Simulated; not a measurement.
Consider PbSe.

```yaml
crystal:
  lattice:
    - [2.99615, -2.99615, 0.00000]
    - [2.99615, 2.99615, 0.00000]
    - [0.00000, 0.00000, 5.62018]
  atoms:
    - { symbol: Pb, position: [0.00000, 0.00000, 0.00000] }
    - { symbol: Pb, position: [0.50000, 0.50000, 0.50000] }
    - { symbol: Se, position: [0.50000, 0.50000, 0.00000] }
    - { symbol: Se, position: [0.00000, 0.00000, 0.50000] }
```

Space group I4/mmm; computed pressure about 4 GPa in this cell.

Level of theory: DFT LDA+D3(BJ), scalar-relativistic, plane waves, PAW.

**What will maps of the valence pseudo-density and electron localisation function show?**

Pb–Se (2.81 Å): the density is about 0.32 e/Å³ at the midpoint; the ELF is about 0.35 at the midpoint.
Pb–Se (3.00 Å): the density is about 0.23 e/Å³ at the midpoint; the ELF is about 0.30 at the midpoint.

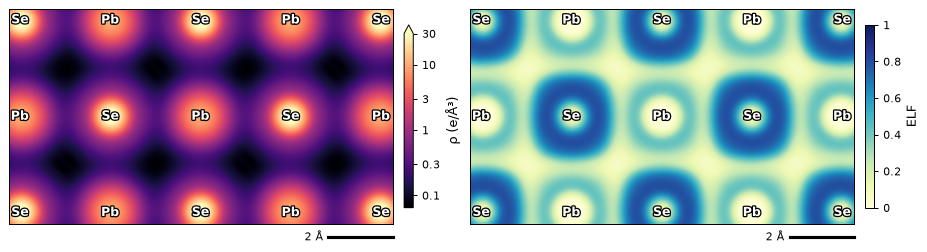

Computed valence pseudo-density and electron localisation function on the (11̄0) plane of the conventional cell, in this order. 

Timing: the LDA+D3(BJ) single point behind this (2 atoms in its input) took 3.3 s of wall time on one thread of AMD EPYC 9R45 (Zen 5), with a peak memory of 0.47 GiB. The host was shared, and the program was a development build.
